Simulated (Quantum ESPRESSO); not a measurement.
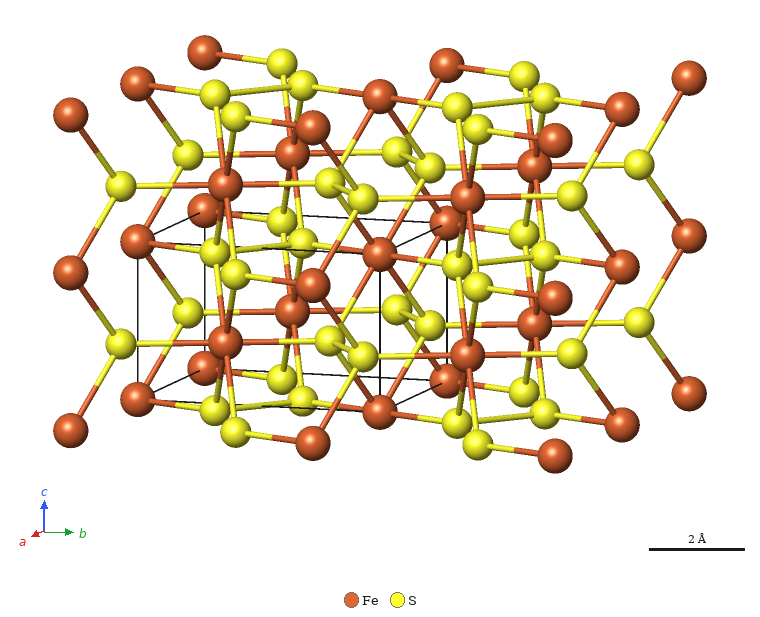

Fig. 1: The input geometry (ball-and-stick view of the cell of the calculation, repeated 2 × 2 × 2, seen slightly off an axis). An atom can appear more than once, as a periodic image. Near neighbours in the periodic cell (some may lie outside the picture): Fe has 6 S at 2.21 to 2.24 Å; S has 3 Fe at 2.21 to 2.24 Å and 1 S at 2.25 Å.

# Band-structure run of FeS2 (part 1 of 2)

- system: FeS2 (Pnnm, 6 atoms in the cell)
- method: Kohn-Sham DFT of a periodic cell, PBEsol, GBRV 1.5 PBEsol, spin-polarised (Quantum ESPRESSO 7.5)

The structure derives from an entry of the Crystallography Open Database.

The input
```
&CONTROL
  calculation = 'scf'
  prefix = 'pwscf'
  outdir = './tmp'
  pseudo_dir = './pseudo'
  tprnfor = .true.
  tstress = .true.
  disk_io = 'low'
/
&SYSTEM
  ibrav = 0
  celldm(1) = 8
  nat = 6
  ntyp = 2
  ecutwfc = 56
  ecutrho = 448
  nbnd = 41
  occupations = 'smearing'
  smearing = 'fd'
  degauss = 0.00367493
  nspin = 2
  starting_magnetization(1) = 0.1875
  starting_magnetization(2) = 0
/
&ELECTRONS
  conv_thr = 1.2d-09
  electron_maxstep = 120
  mixing_beta = 0.3
/
ATOMIC_SPECIES
Fe    55.8450 fe_pbesol_v1.5.uspp.F.UPF
S     32.0600 s_pbesol_v1.4.uspp.F.UPF
CELL_PARAMETERS alat
  1.0487979991673   0.0000000000000   0.0000000000000
  0.0000000000000   1.2732029764666   0.0000000000000
  0.0000000000000   0.0000000000000   0.7960471299986
ATOMIC_POSITIONS crystal
Fe     0.5000000000    0.5000000000    0.5000000000
Fe     0.0000000000    0.0000000000    0.0000000000
S      0.7030000000    0.1250000000    0.5000000000
S      0.7970000000    0.6250000000    0.0000000000
S      0.2970000000    0.8750000000    0.5000000000
S      0.2030000000    0.3750000000    0.0000000000
K_POINTS automatic
6 5 8 0 0 0
```

File bands.in
```
&CONTROL
  calculation = 'bands'
  prefix = 'pwscf'
  outdir = './tmp'
  pseudo_dir = './pseudo'
  disk_io = 'low'
  verbosity = 'high'
/
&SYSTEM
  ibrav = 0
  celldm(1) = 8
  nat = 6
  ntyp = 2
  ecutwfc = 56
  ecutrho = 448
  nbnd = 41
  occupations = 'smearing'
  smearing = 'fd'
  degauss = 0.00367493
  nspin = 2
  starting_magnetization(1) = 0.1875
  starting_magnetization(2) = 0
/
&ELECTRONS
  conv_thr = 1d-08
  electron_maxstep = 120
  mixing_beta = 0.3
  diago_full_acc = .true.
  startingwfc = 'random'
/
ATOMIC_SPECIES
Fe    55.8450 fe_pbesol_v1.5.uspp.F.UPF
S     32.0600 s_pbesol_v1.4.uspp.F.UPF
CELL_PARAMETERS alat
  1.0487979991673   0.0000000000000   0.0000000000000
  0.0000000000000   1.2732029764666   0.0000000000000
  0.0000000000000   0.0000000000000   0.7960471299986
ATOMIC_POSITIONS crystal
Fe     0.5000000000    0.5000000000    0.5000000000
Fe     0.0000000000    0.0000000000    0.0000000000
S      0.7030000000    0.1250000000    0.5000000000
S      0.7970000000    0.6250000000    0.0000000000
S      0.2970000000    0.8750000000    0.5000000000
S      0.2030000000    0.3750000000    0.0000000000
K_POINTS crystal
60
 0.0000000000  0.0000000000  0.0000000000 1
 0.0000000000  0.0000000000  0.1000000000 1
 0.0000000000  0.0000000000  0.2000000000 1
 0.0000000000  0.0000000000  0.3000000000 1
 0.0000000000  0.0000000000  0.4000000000 1
 0.0000000000  0.0000000000  0.5000000000 1
 0.1250000000  0.0000000000  0.5000000000 1
 0.2500000000  0.0000000000  0.5000000000 1
 0.3750000000  0.0000000000  0.5000000000 1
 0.5000000000  0.0000000000  0.5000000000 1
 0.5000000000  0.0000000000  0.4166666667 1
 0.5000000000  0.0000000000  0.3333333333 1
 0.5000000000  0.0000000000  0.2500000000 1
 0.5000000000  0.0000000000  0.1666666667 1
 0.5000000000  0.0000000000  0.0833333333 1
 0.5000000000  0.0000000000  0.0000000000 1
 0.3750000000  0.0000000000  0.0000000000 1
 0.2500000000  0.0000000000  0.0000000000 1
 0.1250000000  0.0000000000  0.0000000000 1
 0.0000000000  0.0000000000  0.0000000000 1
 0.0000000000  0.1666666667  0.0000000000 1
 0.0000000000  0.3333333333  0.0000000000 1
 0.0000000000  0.5000000000  0.0000000000 1
 0.0000000000  0.5000000000  0.0833333333 1
 0.0000000000  0.5000000000  0.1666666667 1
 0.0000000000  0.5000000000  0.2500000000 1
 0.0000000000  0.5000000000  0.3333333333 1
 0.0000000000  0.5000000000  0.4166666667 1
 0.0000000000  0.5000000000  0.5000000000 1
 0.1000000000  0.5000000000  0.5000000000 1
 0.2000000000  0.5000000000  0.5000000000 1
 0.3000000000  0.5000000000  0.5000000000 1
 0.4000000000  0.5000000000  0.5000000000 1
 0.5000000000  0.5000000000  0.5000000000 1
 0.5000000000  0.5000000000  0.4166666667 1
 0.5000000000  0.5000000000  0.3333333333 1
 0.5000000000  0.5000000000  0.2500000000 1
 0.5000000000  0.5000000000  0.1666666667 1
 0.5000000000  0.5000000000  0.0833333333 1
 0.5000000000  0.5000000000  0.0000000000 1
 0.4000000000  0.5000000000  0.0000000000 1
 0.3000000000  0.5000000000  0.0000000000 1
 0.2000000000  0.5000000000  0.0000000000 1
 0.1000000000  0.5000000000  0.0000000000 1
 0.0000000000  0.5000000000  0.0000000000 1
 0.5000000000  0.0000000000  0.0000000000 1
 0.5000000000  0.1250000000  0.0000000000 1
 0.5000000000  0.2500000000  0.0000000000 1
 0.5000000000  0.3750000000  0.0000000000 1
 0.5000000000  0.5000000000  0.0000000000 1
 0.0000000000  0.5000000000  0.5000000000 1
 0.0000000000  0.3750000000  0.5000000000 1
 0.0000000000  0.2500000000  0.5000000000 1
 0.0000000000  0.1250000000  0.5000000000 1
 0.0000000000  0.0000000000  0.5000000000 1
 0.5000000000  0.0000000000  0.5000000000 1
 0.5000000000  0.1250000000  0.5000000000 1
 0.5000000000  0.2500000000  0.5000000000 1
 0.5000000000  0.3750000000  0.5000000000 1
 0.5000000000  0.5000000000  0.5000000000 1
```

Hardware: 2 threads of Arm Neoverse V2, 24 GiB of memory available, shared host.

Run as:
```bash
OMP_NUM_THREADS=1 mpirun -n 2 pw.x -nk 2 -in pw.in > pw.out
OMP_NUM_THREADS=1 mpirun -n 2 pw.x -nk 2 -in bands.in > bands.out
```

Output
```
This program is part of the open-source Quantum ESPRESSO suite
     for quantum simulation of materials; please cite
         "P. Giannozzi et al., J. Phys.:Condens. Matter 21 395502 (2009);
         "P. Giannozzi et al., J. Phys.:Condens. Matter 29 465901 (2017);
         "P. Giannozzi et al., J. Chem. Phys. 152 154105 (2020);
          URL
     in publications or presentations arising from this work. More details at

     Message from routine setup:
     using ibrav=0 with symmetry is DISCOURAGED, use correct ibrav instead

     K-points division:     npool     =       2
     Subspace diagonalization in iterative solution of the eigenvalue problem:
     a serial algorithm will be used

     G-vector sticks info
     --------------------
     sticks:   dense  smooth     PW     G-vecs:    dense   smooth      PW
     Sum        3057    1523    451                87243    30809    4963

     Using Slab Decomposition

     bravais-lattice index     =            0
     lattice parameter (alat)  =       8.0000  a.u.
     unit-cell volume          =     544.2497 (a.u.)^3
     number of atoms/cell      =            6
     number of atomic types    =            2
     number of electrons       =        56.00
     number of Kohn-Sham states=           41
     kinetic-energy cutoff     =      56.0000  Ry
     charge density cutoff     =     448.0000  Ry
     scf convergence threshold =      1.2E-09
     mixing beta               =       0.3000
     number of iterations used =            8  plain     mixing
     Exchange-correlation= SLA  PW   PSX  PSC
                           (   1   4  10   8   0   0   0)

     celldm(1)=   8.000000  celldm(2)=   0.000000  celldm(3)=   0.000000
     celldm(4)=   0.000000  celldm(5)=   0.000000  celldm(6)=   0.000000

     crystal axes: (cart. coord. in units of alat)
               a(1) = (   1.048798   0.000000   0.000000 )
               a(2) = (   0.000000   1.273203   0.000000 )
               a(3) = (   0.000000   0.000000   0.796047 )

     reciprocal axes: (cart. coord. in units 2 pi/alat)
               b(1) = (  0.953472  0.000000  0.000000 )
               b(2) = (  0.000000  0.785421  0.000000 )
               b(3) = (  0.000000  0.000000  1.256207 )

     PseudoPot. # 1 for Fe read from file:
     fe_pbesol_v1.5.uspp.F.UPF
     Pseudo is Ultrasoft + core correction, Zval = 16.0
     Generated by new atomic code, or converted to UPF format
     Using radial grid of  861 points,  6 beta functions with:
                l(1) =   0
                l(2) =   0
                l(3) =   1
                l(4) =   1
                l(5) =   2
                l(6) =   2
     Q(r) pseudized with  8 coefficients,  rinner =    1.000   1.000   1.000
                                                       1.000   1.000

     PseudoPot. # 2 for S  read from file:
     s_pbesol_v1.4.uspp.F.UPF
     Pseudo is Ultrasoft + core correction, Zval =  6.0
     Generated by new atomic code, or converted to UPF format
     Using radial grid of  907 points,  6 beta functions with:
                l(1) =   0
                l(2) =   0
                l(3) =   1
                l(4) =   1
                l(5) =   2
                l(6) =   2
     Q(r) pseudized with  8 coefficients,  rinner =    1.300   1.300   1.300
                                                       1.300   1.300

     atomic species   valence    mass     pseudopotential
     Fe               16.00    55.84500     Fe( 1.00)
     S                 6.00    32.06000     S ( 1.00)

     Starting magnetic structure
     atomic species   magnetization
     Fe              0.188
     S               0.000

      8 Sym. Ops., with inversion, found ( 4 have fractional translation)

   Cartesian axes

     site n.     atom                  positions (alat units)
         1        Fe     tau(   1) = (   0.5243990   0.6366015   0.3980236  )
         2        Fe     tau(   2) = (   0.0000000   0.0000000   0.0000000  )
         3        S      tau(   3) = (   0.7373050   0.1591504   0.3980236  )
         4        S      tau(   4) = (   0.8358920   0.7957519   0.0000000  )
         5        S      tau(   5) = (   0.3114930   1.1140526   0.3980236  )
         6        S      tau(   6) = (   0.2129060   0.4774511   0.0000000  )

     number of k points=    60  Fermi-Dirac smearing, width (Ry)=  0.0037
                       cart. coord. in units 2pi/alat
        k(    1) = (   0.0000000   0.0000000   0.0000000), wk =   0.0041667
        k(    2) = (   0.0000000   0.0000000   0.1570259), wk =   0.0083333
        k(    3) = (   0.0000000   0.0000000   0.3140518), wk =   0.0083333
        k(    4) = (   0.0000000   0.0000000   0.4710776), wk =   0.0083333
        k(    5) = (   0.0000000   0.0000000  -0.6281035), wk =   0.0041667
        k(    6) = (   0.0000000   0.1570841   0.0000000), wk =   0.0083333
        k(    7) = (   0.0000000   0.1570841   0.1570259), wk =   0.0166667
        k(    8) = (   0.0000000   0.1570841   0.3140518), wk =   0.0166667
        k(    9) = (   0.0000000   0.1570841   0.4710776), wk =   0.0166667
        k(   10) = (   0.0000000   0.1570841  -0.6281035), wk =   0.0083333
        k(   11) = (   0.0000000   0.3141683   0.0000000), wk =   0.0083333
        k(   12) = (   0.0000000   0.3141683   0.1570259), wk =   0.0166667
        k(   13) = (   0.0000000   0.3141683   0.3140518), wk =   0.0166667
        k(   14) = (   0.0000000   0.3141683   0.4710776), wk =   0.0166667
        k(   15) = (   0.0000000   0.3141683  -0.6281035), wk =   0.0083333
        k(   16) = (   0.1589121   0.0000000   0.0000000), wk =   0.0083333
        k(   17) = (   0.1589121   0.0000000   0.1570259), wk =   0.0166667
        k(   18) = (   0.1589121   0.0000000   0.3140518), wk =   0.0166667
        k(   19) = (   0.1589121   0.0000000   0.4710776), wk =   0.0166667
        k(   20) = (   0.1589121   0.0000000  -0.6281035), wk =   0.0083333
        k(   21) = (   0.1589121   0.1570841   0.0000000), wk =   0.0166667
        k(   22) = (   0.1589121   0.1570841   0.1570259), wk =   0.0333333
        k(   23) = (   0.1589121   0.1570841   0.3140518), wk =   0.0333333
        k(   24) = (   0.1589121   0.1570841   0.4710776), wk =   0.0333333
        k(   25) = (   0.1589121   0.1570841  -0.6281035), wk =   0.0166667
        k(   26) = (   0.1589121   0.3141683   0.0000000), wk =   0.0166667
        k(   27) = (   0.1589121   0.3141683   0.1570259), wk =   0.0333333
        k(   28) = (   0.1589121   0.3141683   0.3140518), wk =   0.0333333
        k(   29) = (   0.1589121   0.3141683   0.4710776), wk =   0.0333333
        k(   30) = (   0.1589121   0.3141683  -0.6281035), wk =   0.0166667
        k(   31) = (   0.3178242   0.0000000   0.0000000), wk =   0.0083333
        k(   32) = (   0.3178242   0.0000000   0.1570259), wk =   0.0166667
        k(   33) = (   0.3178242   0.0000000   0.3140518), wk =   0.0166667
        k(   34) = (   0.3178242   0.0000000   0.4710776), wk =   0.0166667
        k(   35) = (   0.3178242   0.0000000  -0.6281035), wk =   0.0083333
        k(   36) = (   0.3178242   0.1570841   0.0000000), wk =   0.0166667
        k(   37) = (   0.3178242   0.1570841   0.1570259), wk =   0.0333333
        k(   38) = (   0.3178242   0.1570841   0.3140518), wk =   0.0333333
        k(   39) = (   0.3178242   0.1570841   0.4710776), wk =   0.0333333
        k(   40) = (   0.3178242   0.1570841  -0.6281035), wk =   0.0166667
        k(   41) = (   0.3178242   0.3141683   0.0000000), wk =   0.0166667
        k(   42) = (   0.3178242   0.3141683   0.1570259), wk =   0.0333333
        k(   43) = (   0.3178242   0.3141683   0.3140518), wk =   0.0333333
        k(   44) = (   0.3178242   0.3141683   0.4710776), wk =   0.0333333
        k(   45) = (   0.3178242   0.3141683  -0.6281035), wk =   0.0166667
        k(   46) = (  -0.4767362   0.0000000   0.0000000), wk =   0.0041667
        k(   47) = (  -0.4767362   0.0000000   0.1570259), wk =   0.0083333
        k(   48) = (  -0.4767362   0.0000000   0.3140518), wk =   0.0083333
        k(   49) = (  -0.4767362   0.0000000   0.4710776), wk =   0.0083333
        k(   50) = (  -0.4767362   0.0000000  -0.6281035), wk =   0.0041667
```

Cost: the PBEsol band structure behind this (6 atoms in its input) needed 7 min of wall time on 2 MPI ranks of Arm Neoverse V2. The machine was shared with other jobs, which can slow a run.
